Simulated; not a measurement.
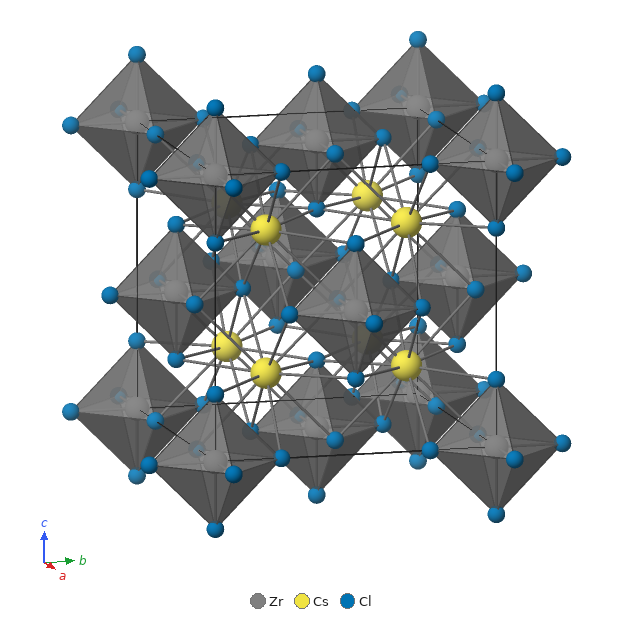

Shown here is a polyhedral view of the crystal, taken slightly off an axis. The box is the conventional unit cell; atoms on or close to its faces, edges and corners are drawn wherever they repeat. Some atoms of the next cells are drawn as well. Cell: a = 10.35 Å, b = 10.35 Å, c = 10.35 Å, α = 90.00°, β = 90.00°, γ = 90.00°.

Where the cell comes from: a structure as deposited in the Crystallography Open Database, scaled to 98.5 % of the listed volume. No relaxation was applied. It went into a calculation with the program.

Summary of the structure:

Answer. Composition: Cs₂ZrCl₆. Space group: Fm-3m (No. 225). Lattice: face-centred cubic. With Z = 4, the cell contains 8 Cs, 4 Zr, 24 Cl. The polyhedra are ZrCl6 octahedra; they share no atoms with one another. The Zr atoms are each bonded to six Cl in an octahedral arrangement at about 2.4 Å. About every Cs there are twelve Cl in a cuboctahedral arrangement at about 3.7 Å. The coordination shell of Cl holds four Cs and one Zr in a distorted square pyramidal arrangement (about 3.7 Å to Cs, 2.4 Å to Zr). With all bonds counted the structure is a three-dimensional framework. Leaving out the bonds to Cs, what remains is separate ZrCl6 groups.

Electronic-structure method: unnamed code, DFT, PAW plane waves, PBE. Parameters: 420 eV cutoff, k-points about 0.21 Å⁻¹ apart, Fermi-Dirac smearing of 0.1 eV, no spin polarisation.

Does it come out as a metal, or with a gap?

Answer. An insulator at this level, with a gap of 3.80 eV on the k-mesh.

State the Bader charges by element.

Answer. Cs +0.87 e; Zr +2.34 e; Cl -0.68 e.

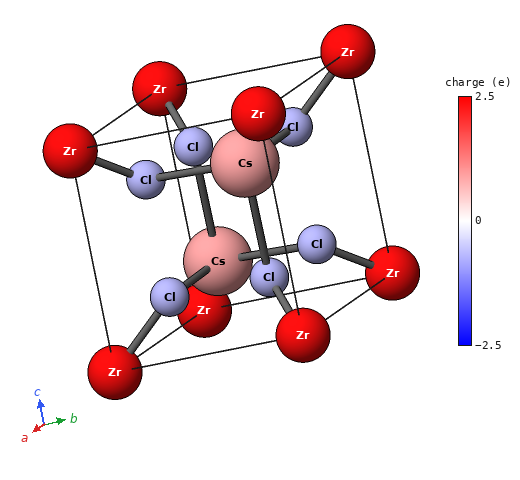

The atoms coloured by those charges. The run's cell of 9 atoms is drawn, so axes and origin can differ from the first picture.

Are forces and stress small enough to call this relaxed?

Answer. No. The largest force is 0.61 eV/Å, on Cl. The pressure is 2.9 GPa, so the cell would expand.

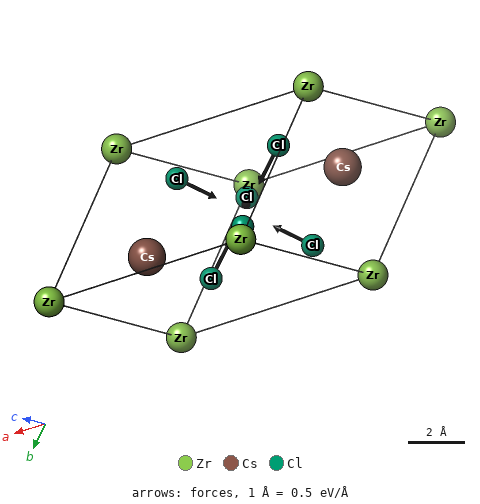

The forces as arrows. The run's cell of 9 atoms is drawn, so axes and origin can differ from the first picture.

Time and hardware: the run behind this (9 atoms in its input) took 53 s on one thread (processor not recorded). The program was a development build.
